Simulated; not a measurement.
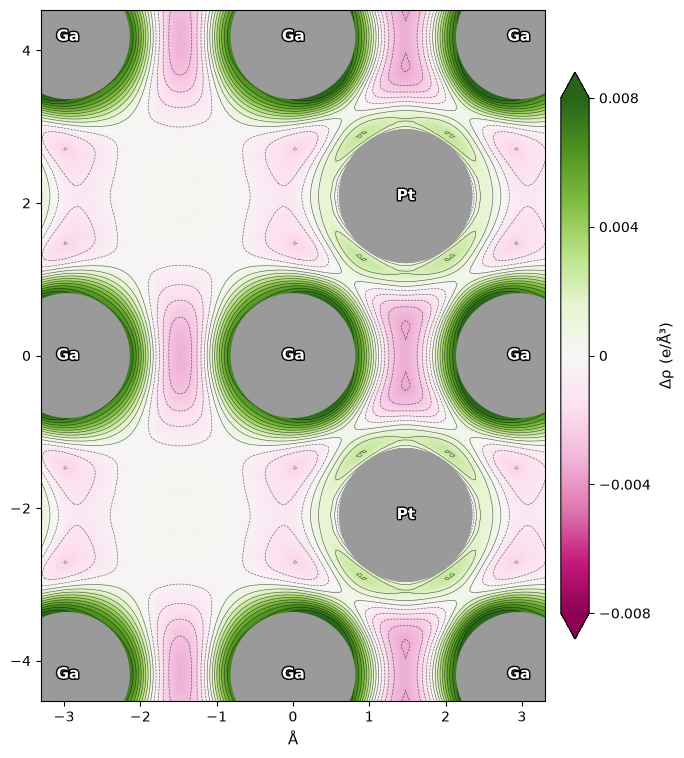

Ga$_{2}$Pt: difference of two self-consistent densities at the same geometry, ρ(LDA) − ρ(PBE), on the (101) plane of the conventional cell. Grey discs cover the cores, where the PAW densities can't be compared. Cores are masked to 0.8 Å (Ga) and 0.9 Å (Pt).

Space group Fm-3m. Spin-orbit coupling, left out here, splits and shifts the levels of such heavy elements, by tenths of an eV up to several eV.

Both runs: unnamed code, scalar-relativistic, plane waves and PAW, same cutoff, k-points and PAW files (made with PBE).

What differs between the two levels of theory?

Against PBE, and outside the masked cores, the largest gain lies at the edge of the masked core of Ga, and the largest loss, 0.003 e/Å³, lies 1.5 Å from a gallium nucleus and 1.7 Å from a platinum one.
- Bader charges are Ga +0.66 and Pt −1.33 e with PBE and Ga +0.63 and Pt −1.26 e with LDA. Among metals such charges hang on how the charge between the atoms is shared out.
- At this volume the pressure is 6 GPa with PBE and −3 GPa with LDA.

Of two timed runs behind this (inputs of 3 atoms), the shorter took 43 s of wall time and the longer 48 s, on one thread of Arm Neoverse N1. Launch command: `dft run input.yaml --threads 1 --pin off --max-ram 2560MiB --backend cpu --events-out ev --progress --plain --runs-dir out`. The hosts were shared, and the program was a development build.
